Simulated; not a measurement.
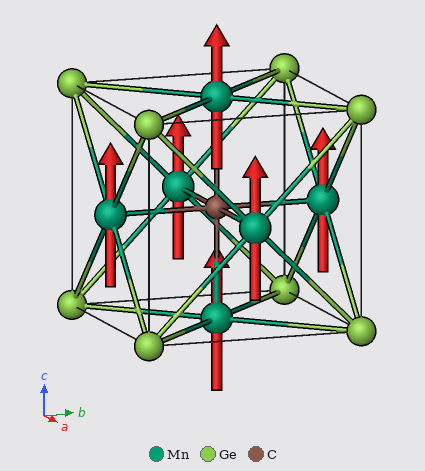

This ball-and-stick model is shown slightly off an axis. Lines trace the edges of the simulation cell. Arrows are the site magnetic moments above 0.25 μB (those induced on non-metal atoms are left out); longer means larger, and red and blue are up and down (without spin-orbit coupling the axis itself is arbitrary).

This is the state reached for Mn$_{3}$GeC. Computational set-up: unnamed code, DFT PBE, scalar-relativistic, plane waves, PAW, plane-wave cutoff 420 eV, a 12×12×12 sampling of the Brillouin zone, Gaussian smearing of 0.15 eV, collinear spins.

### Characterise the magnetic order.

Parallel main moments (within this cell). Site moments: 3 Mn +0.9 μB. The net spin moment of the whole cell is 2.9 μB.

Provenance: a structure listed in the Materials Project. Earlier steps of the study may have refined or changed the cell and positions. It was the input of a calculation with the program.

The PBE single point behind this (5 atoms in its input) took 27 s of wall time on one thread of Intel Xeon Platinum 8488C (Sapphire Rapids), with a peak memory of 0.62 GiB. The host was shared, and the program was a development build.
